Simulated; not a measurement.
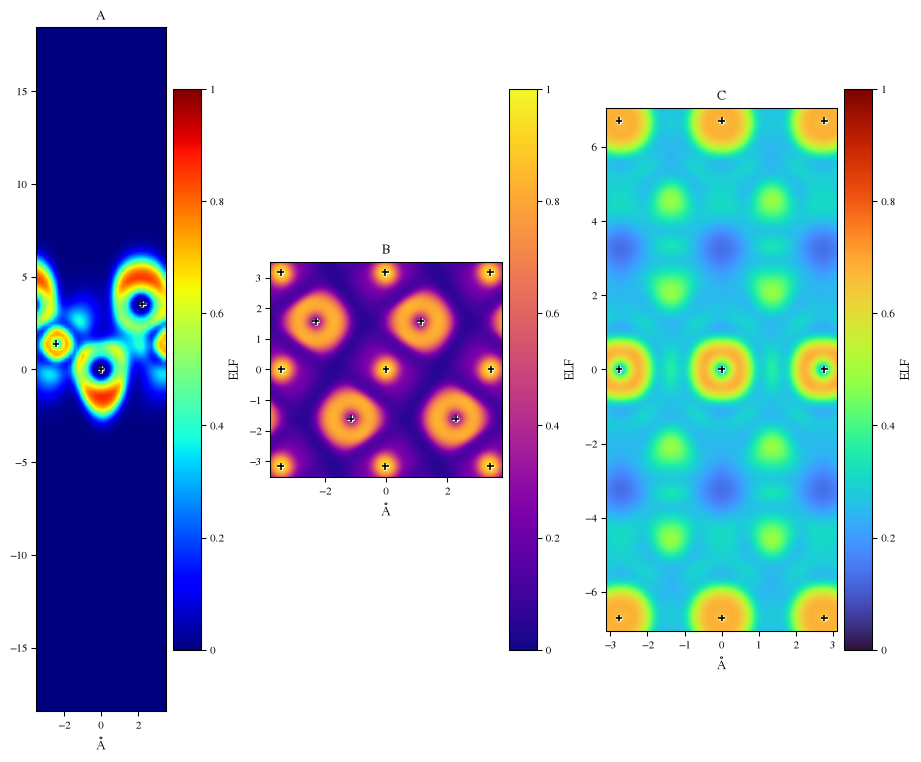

The electron localisation function of 3 systems, each on a plane through atoms (crosses mark nuclei in the plane).

All numbers below come from Kohn-Sham DFT of a periodic cell, PBEsol, built-in PAW.

System 1: Te$_{2}$Mo, the (010) plane of the conventional cell. Space group P2₁/m; a structure from a database of computed crystals, not necessarily the ambient phase.

```
CELL_PARAMETERS angstrom
6.31255 0.00000 0.00429
0.00000 3.38626 0.00000
-0.06070 0.00000 36.16761
ATOMIC_POSITIONS crystal
Te 0.43208 0.75000 0.54079
Te 0.56792 0.25000 0.45921
Te 0.92201 0.25000 0.55672
Te 0.07799 0.75000 0.44328
Mo 0.18251 0.25000 0.49769
Mo 0.81749 0.75000 0.50231
```

System 2: CuO, the (101̄) plane of the conventional cell. Space group Cc; not relaxed (largest force 0.8 eV/Å); computed pressure about −3 GPa in this cell.

```xyz
8
Lattice="4.6893 0.0000 0.0000 0.0000 3.4268 0.0000 -0.8606 0.0000 5.0594" Properties=species:S:1:pos:R:3 pbc="T T T"
Cu    0.7420    2.5811    2.5297
Cu    3.0867    0.8677    2.5297
Cu    1.1723    0.8457    0.0000
Cu    3.5170    2.5591    0.0000
O     1.6421    0.2841    3.8133
O     3.9868    1.9975    3.8133
O     2.0724    3.1427    1.2836
O     4.4171    1.4293    1.2836
```

System 3: IrPt, the (010) plane of the conventional cell. Space group R-3m; a structure from a database of computed crystals, not necessarily the ambient phase; computed pressure about −6 GPa in this cell.

```
Pt Ir
1.0
     2.76616    0.00000    0.00000
    -1.38308    2.39556    0.00000
     0.00000    0.00000   13.40849
Pt Ir
3 3
Direct
  0.33333 0.66667 0.16667
  0.00000 0.00000 0.50000
  0.66667 0.33333 0.83333
  0.00000 0.00000 0.00000
  0.66667 0.33333 0.33333
  0.33333 0.66667 0.66667
```

Q: Which map belongs to which system?

A: Panel A is system 1, Te$_{2}$Mo: the plane holds Te and Mo. Te–Mo (2.80 Å): the ELF peaks at about 0.70 between the atoms. Panel B is system 2, CuO: the plane holds Cu and O. Cu–O (1.93 Å): the ELF peaks at about 0.85 in the valence shell of O, 0.6 Å from its nucleus, and is about 0.20 at the midpoint; no shared electron pair shows on this line. Panel C is system 3, IrPt: the plane holds Pt and Ir. Ir–Ir (2.77 Å): the ELF is about 0.35 at the midpoint.

Time and hardware: 3 timed runs behind this (inputs of 2 to 6 atoms) took 4.5 s to 2.7 min of wall time each, on 1 to 2 threads of Arm Neoverse V2 or Intel Xeon at 2.3 GHz. For example: PBEsol single point (2 atoms), 4.5 s on one thread; PBEsol cell relaxation (6 atoms), 2.7 min on 2 threads. Launch command of the longest: `dft run input.yaml --threads 2 --pin off --max-ram 5632MiB --backend cpu --events-out ev --progress --plain --runs-dir out`. The times give a sense of scale, and aren't a controlled comparison. The hosts were shared, and the program was a development build.
